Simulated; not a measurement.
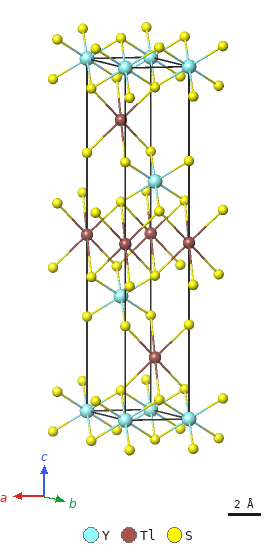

This is crystalline YTlS₂ (set up in R-3m). A ball-and-stick model of the conventional cell (3 times the calculation's cell), seen from a free direction. Lengths and directions refer to the drawn axes.

Method: DFT PBE, scalar-relativistic, plane waves, PAW. Settings: plane-wave cutoff 420 eV; occupations gaussian; no spin polarisation. The k-mesh is chosen for each cell (9×9×9, 15×15×15). Smearing widths differ between the runs.

Change: The crystal is put under a hydrostatic pressure of 60 GPa. Cell and atoms are relaxed at that pressure.

Input file:
```yaml
crystal:
  lattice:
    - [1.7214767278, 0.9938950522, 6.8080223945]
    - [-1.7214767278, 0.9938950522, 6.8080223945]
    - [0.0, -1.9877901045, 6.8080223945]
  atoms:
    - { symbol: "Y", position: [0.0, 0.0, 0.0] }
    - { symbol: Tl, position: [0.5, 0.5, 0.5] }
    - { symbol: S, position: [0.7408511173, 0.7408511173, 0.7408511173] }
    - { symbol: S, position: [0.2591488827, 0.2591488827, 0.2591488827] }
basis:
  ecutwfc: 420
kpoints:
  mp_grid: { grid: [15, 15, 15] }
hamiltonian:
  xc: pbe
scf:
  occupations: { method: gaussian, width: 0.1 }
output:
  forces: true
  stress: true
  eigenvalues: true
relax:
  adjacent_minimum: "off"
  f_tol: 0.008
  max_steps: 50
  cell: { stress_tol: 0.08, p_target: 60.0 }
```

### What does the calculation give for the changed structure?

Energy change: +1337 meV per atom. (The two runs use different k-meshes.) The pressure goes from 0.0 to 60.0 GPa. The gap on the k-mesh of 1.59 eV closes: the variant is metallic. The drawn cell changes as follows: a = b 4.036 → 3.279 Å (−18.8 %), c 22.566 → 20.612 Å (−8.7 %); the volume changes by −39.7 %. The largest moves relative to the cell, 0.25 Å, are those of S3 and S4. S3 goes along +c. Y and Tl stay in place. Near-neighbour distances before and after: S–Tl 3.257 → 2.630 Å, S–Y 2.763 → 2.485 Å. The space group stays R-3m (No. 166).

The changed structure in the same view:

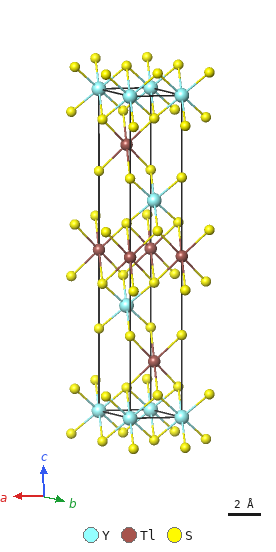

Run times: of two of the runs behind this (inputs of 4 atoms), the shorter took 24 s of wall time and the longer 80 s, on one thread (processor not recorded). For example: PBE cell relaxation, 24 s. The program was a development build.
